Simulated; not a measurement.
Si₇CO₁₆ (cell with a defect)

Input file:

```
crystal:
  lattice:
    - [5.0262964608, -5.0262964608, 0.0]
    - [-5.0262964608, -5.0262964608, 0.0]
    - [0.0, 0.0, -7.3717295607]
  atoms:
    - { symbol: C, position: [0.5, 0.5, 0.0] }
    - { symbol: Si, position: [0.0, 0.5, 0.5] }
    - { symbol: Si, position: [0.0, 1.0, 1.0] }
    - { symbol: Si, position: [0.5, 1.0, 0.5] }
    - { symbol: Si, position: [0.75, 0.25, 0.25] }
    - { symbol: Si, position: [0.25, 0.25, 0.75] }
    - { symbol: Si, position: [0.25, 0.75, 0.25] }
    - { symbol: Si, position: [0.75, 0.75, 0.75] }
    - { symbol: O, position: [0.9212397464, 0.3287602536, 0.375] }
    - { symbol: O, position: [0.4212397464, 0.3287602536, 0.875] }
    - { symbol: O, position: [0.4212397464, 0.8287602536, 0.375] }
    - { symbol: O, position: [0.9212397464, 0.8287602536, 0.875] }
    - { symbol: O, position: [0.8287602536, 0.0787602536, 0.125] }
    - { symbol: O, position: [0.3287602536, 0.0787602536, 0.625] }
    - { symbol: O, position: [0.3287602536, 0.5787602536, 0.125] }
    - { symbol: O, position: [0.8287602536, 0.5787602536, 0.625] }
    - { symbol: O, position: [0.6712397464, 0.4212397464, 0.125] }
    - { symbol: O, position: [0.1712397464, 0.4212397464, 0.625] }
    - { symbol: O, position: [0.1712397464, 0.9212397464, 0.125] }
    - { symbol: O, position: [0.6712397464, 0.9212397464, 0.625] }
    - { symbol: O, position: [0.5787602536, 0.1712397464, 0.375] }
    - { symbol: O, position: [0.0787602536, 0.1712397464, 0.875] }
    - { symbol: O, position: [0.0787602536, 0.6712397464, 0.375] }
    - { symbol: O, position: [0.5787602536, 0.6712397464, 0.875] }
  host:
    lattice:
      - [-2.5131482304, 2.5131482304, 3.6858647803]
      - [2.5131482304, -2.5131482304, 3.6858647803]
      - [2.5131482304, 2.5131482304, -3.6858647803]
    atoms:
      - { symbol: Si, position: [0.0, 0.0, 0.0] }
      - { symbol: Si, position: [0.75, 0.25, 0.5] }
      - { symbol: O, position: [0.375, 0.2174794929, 0.3424794929] }
      - { symbol: O, position: [0.9674794929, 0.625, 0.8424794929] }
      - { symbol: O, position: [0.7825205071, 0.125, 0.1575205071] }
      - { symbol: O, position: [0.875, 0.0325205071, 0.6575205071] }
basis:
  ecutwfc: 420
  xc_grid: 2
kpoints:
  mp_grid: { grid: [2, 2, 2], shift: [0.5, 0.5, 0.5] }
hamiltonian:
  xc: pbe
scf:
  occupations: { method: gaussian, width: 0.02 }
output:
  forces: true
  stress: false
  eigenvalues: true
  charged_corrections: { defect_position: [0.5, 0.5, 0.0] }
  write_density: true
  write_potential: true
  elf: true
  volumetric_format: npy
relax:
  adjacent_minimum: "off"
  f_tol: 0.03
  max_steps: 40
```

Launched as:

```sh
dft run input.yaml --threads 8 --pin off --max-ram 16384MiB --backend cpu --events-out ev --progress --plain --runs-dir out
```

The fields are those of the relaxed geometry.

Level of theory: DFT PBE, scalar-relativistic, plane waves, PAW.

Core electrons are frozen (PAW), and the valence fields are smoothed inside the atomic spheres.

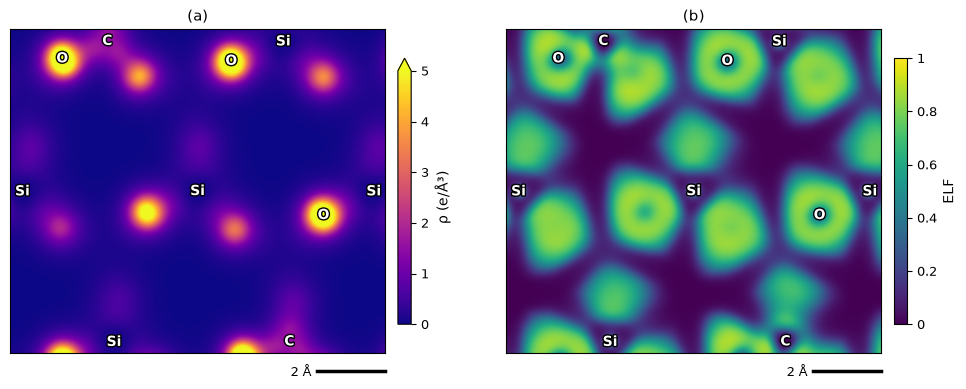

Figure 1. (a) valence pseudo-density; (b) electron localisation function on the (111) plane of the calculation cell.

> Describe what can be read from this map.

The plane passes through C, Si and O nuclei.
Atoms just off the plane (O, 0.3 Å away) can leave unmarked features too.
C–O (1.41 Å): the density is about 2.1 e/Å³ at the midpoint; the ELF peaks at about 0.85 between the atoms (a polar covalent bond).
Si–O (1.63 Å): the density is about 1.2 e/Å³ at the midpoint; the ELF peaks at about 0.85 between the atoms, as expected for a polar covalent bond.
Between the atoms the lowest density in this plane is 0.002 e/Å³.
The ELF also peaks beside O, away from the bonds: lone-pair regions.

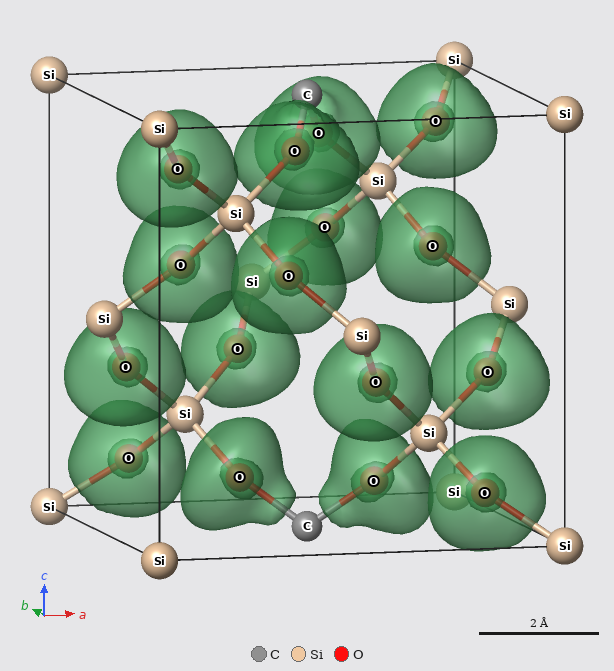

Figure 2. Isosurface of the electron localisation function at 0.65 (green), seen slightly off an axis. Core shells and regions of very low density are left out. Sticks mark near contacts.

> What do the ELF domains correspond to?

The ELF exceeds this value in 16 regions on O in which the atom's valence shell and bonds are merged, counted in one cell of 24 atoms. Regions shared between cells count once.

> Metal or insulator at this level of theory?

It is gapped, with a Kohn–Sham gap of 6.4 eV on the k-point mesh, an upper bound to the gap of this method.

The PBE relaxation behind this (24 atoms in its input) took 7.1 s (wall time) on 8 threads of Arm Neoverse V1, with a peak memory of 0.53 GiB. The machine was shared, and the program was a development build.
